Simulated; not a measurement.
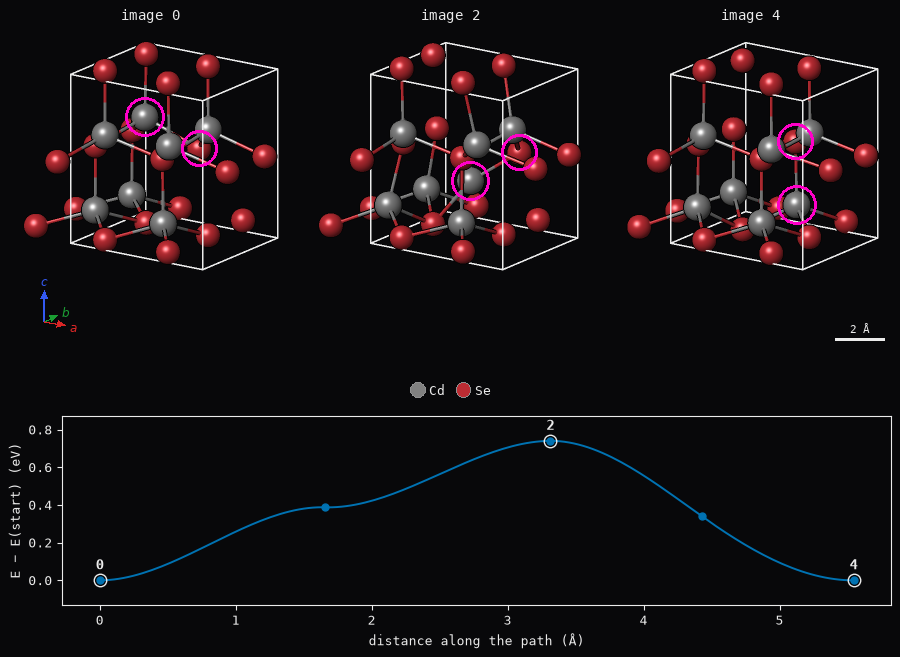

NEB run on a defect cell of composition Cd₇Se₈ with a Cd vacancy (15 atoms in the cell). Images are numbered from 0 (start) to 4 (end). The picture is a ball-and-stick view of the simulation cell (origin moved), seen slightly off an axis. The atoms that move most are ringed. Bonds to atoms that aren't drawn are left out.

Theory: DFT, PAW plane waves, PBE. Run with plane-wave cutoff 420 eV; k-point mesh 2 × 2 × 2; cold smearing 0.15 eV; 3 movable images; climbing image; force threshold 0.05 eV/Å; iteration limit 40.

Q: What happens along the path, and what is the barrier?

A: The barrier is about 0.74 eV in both directions, with image 2 at the top; the ends have the same energy. A Cd atom travels furthest, 4.21 Å from end to end, along [2 1 −3], on a path that bends up to 0.63 Å away from the straight line. At the highest image its nearest neighbour (Se) is 2.52 Å away, against 2.65 Å at the start, and the surrounding atoms stand up to 1.01 Å off the mean of their end positions. The band is converged.

Limits of the set-up: the k-point mesh may be coarse for a cell with partly filled bands; the periodic images lie only 7.1 Å apart, so the values are limited by the cell's size.

The run took 11 min on 4 threads of AMD EPYC 7R43 64-Core Processor (Zen 3), with other jobs on the host, peak memory 2.8 GiB.
